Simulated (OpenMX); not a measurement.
# Br: 7 runs along one coordinate

System: Br (4 atoms in the cell).
Method: Kohn-Sham DFT of a periodic cell, LDA, OpenMX 2013 LDA set, no spin polarisation (OpenMX 3.8.5).

The 7 runs differ only in the geometry, by an even scaling of the cell at fixed fractional positions. The structure derives from an entry of the Crystallography Open Database.

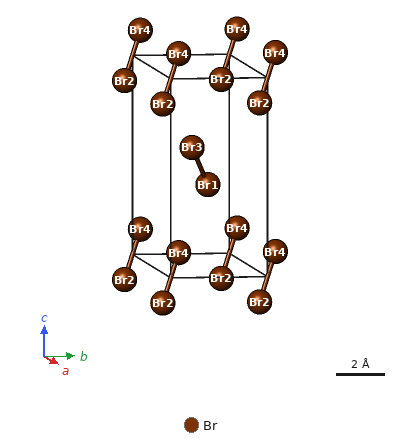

Figure 1. The structure of run 4 (ball-and-stick view of the cell of the calculation, seen slightly off an axis; atoms are numbered from 1 in the order of the input).

### Input of run 4
```
System.CurrrentDirectory             ./
System.Name                          Br
DATA.PATH                            ./DFT_DATA13
level.of.stdout                      1
level.of.fileout                     0
Species.Number                       1
<Definition.of.Atomic.Species
  Br  Br7.0-s3p2d2           Br_CA13
Definition.of.Atomic.Species>

Atoms.Number                         4
Atoms.SpeciesAndCoordinates.Unit     FRAC
<Atoms.SpeciesAndCoordinates
    1  Br    0.3651000000    0.6349000000    0.3901000000   3.500  3.500
    2  Br    0.1349000000    0.8651000000    0.8901000000   3.500  3.500
    3  Br    0.6349000000    0.3651000000    0.6099000000   3.500  3.500
    4  Br    0.8651000000    0.1349000000    0.1099000000   3.500  3.500
Atoms.SpeciesAndCoordinates>

Atoms.UnitVectors.Unit               Ang
<Atoms.UnitVectors
     3.3632500000   -2.3225500000    0.0000000000
     3.3632500000    2.3225500000    0.0000000000
     0.0000000000    0.0000000000    8.7023000000
Atoms.UnitVectors>

scf.XcType                           LDA
scf.SpinPolarization                 off
scf.ElectronicTemperature            580.226
scf.energycutoff                     300.0
scf.maxIter                          100
scf.EigenvalueSolver                 band
scf.Kgrid                            7 7 3
scf.Mixing.Type                      rmm-diisk
scf.Init.Mixing.Weight               0.05
scf.Min.Mixing.Weight                0.001
scf.Max.Mixing.Weight                0.3
scf.Mixing.History                   25
scf.Mixing.StartPulay                8
scf.criterion                        1.0e-8
scf.stress.tensor                    on
MD.Type                              nomd
Band.dispersion                      on
Band.Nkpath                          12
<Band.kpath
   17   0.000000  0.000000  0.000000    0.369221 -0.369221  0.000000  G X
   10   0.369221 -0.369221  0.000000    0.000000 -0.500000  0.000000  X S
    6   0.000000 -0.500000  0.000000    0.000000 -0.500000 -0.500000  S R
   10   0.000000 -0.500000 -0.500000    0.369221 -0.369221 -0.500000  R A
   17   0.369221 -0.369221 -0.500000    0.000000  0.000000 -0.500000  A Z
    6   0.000000  0.000000 -0.500000    0.000000  0.000000  0.000000  Z G
   16   0.000000  0.000000  0.000000   -0.500000 -0.500000  0.000000  G Y
    6  -0.500000 -0.500000  0.000000   -0.369221 -0.630779  0.000000  Y X1
    6  -0.369221 -0.630779  0.000000   -0.369221 -0.630779 -0.500000  X1 A1
    6  -0.369221 -0.630779 -0.500000   -0.500000 -0.500000 -0.500000  A1 T
    6  -0.500000 -0.500000 -0.500000   -0.500000 -0.500000  0.000000  T Y
   16   0.000000  0.000000 -0.500000   -0.500000 -0.500000 -0.500000  Z T
Band.kpath>
```

Command:
```bash
openmx Br.dat -nt 1 > Br.std
```

Run 6 has the same physical settings and fractional positions; its lattice vectors (Å) are:
```
   3.407508   -2.353113    0.000000
   3.407508    2.353113    0.000000
   0.000000    0.000000    8.816817
```

### Results, with one run withheld

```tsv
run	volume per atom (Å³)	free energy per atom, from the lowest run given (meV)	gap on the mesh (eV)
1	31.949	2.61	1.88
2	32.629	0.00	1.83
3	33.308	0.41	1.76
4	33.988	3.43	1.70
5	34.668	8.73	1.64
6	35.348	?	?
7	36.028	25.12	1.52
```

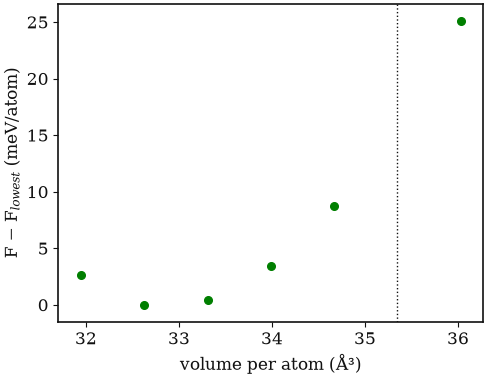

Figure 2. Free energy per atom of the runs given; the dotted line marks run 6.

Estimate the energy of run 6 from the others.

A cubic polynomial in V^(−2/3) (the Birch–Murnaghan form), fitted to the 6 runs given, misses them by at most 0.01 meV per atom. With x = V^(−2/3) − 0.09581 Å⁻², it reads F = 1.9414 − 2553.4 x + 7.6126e+05 x² + 5.8987e+06 x³ (meV per atom). At run 6 it gives 16.05 meV per atom, and the run itself gives 16.07. The fit has its minimum at 32.869 Å³ per atom, where V d²F/dV² gives 32.5 GPa. Cell shape and fractional positions are held, so this is the stiffness under even scaling; the relaxed bulk modulus wasn't computed and can be far lower in a crystal of layers, chains or molecules like this one. The gap on the mesh goes, without turning, from 1.88 eV in run 1 to 1.52 eV in run 7; run 6 has 1.58 eV. These are gaps of this functional on this mesh, which can miss the band edges; they aren't the measured gap.

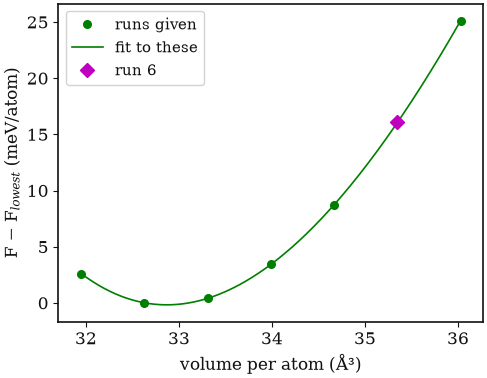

Figure 3. The fit and the withheld run.

### Some lines of the output (run 6)
```
[...]
  Cell_Volume =    954.153211432628 (Bohr^3)
        Total energy (Hartree) at MD = 1
   kloop=0
   kloop=1
   kloop=73
```

Notes: With a small basis of atomic orbitals these values can differ much from converged plane-wave results.

Wall-clock times with 4 atoms in the input: LDA single point (6 runs), 99 s to 1.9 min each; LDA band structure, 1.9 min. They ran on one thread of Arm Neoverse N1. The times give a sense of scale, and aren't a controlled comparison. The hosts were shared, so the times are rough.
